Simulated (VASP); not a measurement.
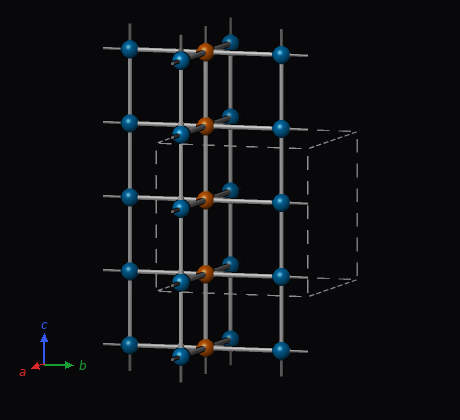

The net above was derived from one of the structures below (computed or model cells, partly hypothetical) by pruning terminal atoms and folding two-connected atoms into edges (only the bonds listed count; of a layer or chain structure one layer or chain is shown).

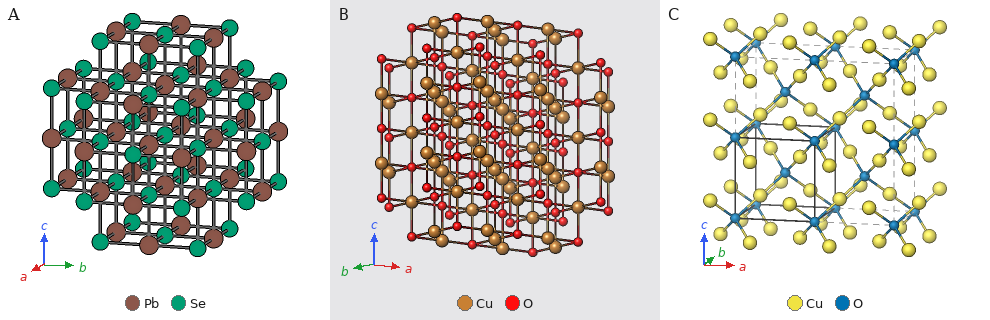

A: PbSe (bonds: Pb–Se below 3.5 Å)
B: CuO (bonds: Cu–O below 2.3 Å)
C: Cu2O (bonds: Cu–O below 2.1 Å)
All are geometries used in or obtained from electronic-structure calculations.

Which structure gives this net?

B, CuO: a binodal (4,6)-connected, three-periodic net; Cu(2e) and O(2f) are 4-connected nodes; Cu(1a) and O(1b) are 6-connected nodes, in the ratio 2:1. The others give a uninodal 6-connected, three-periodic net (A) and a uninodal 4-connected, three-periodic net (C).

Timing: 3 timed runs behind this (inputs of 2 to 6 atoms) needed 64 s to 1.8 min of wall time each, on one MPI rank of various Intel Xeon processors. Launch command: `mpirun -np 1 vasp_std > vasp.out`. The hosts were shared with other jobs.
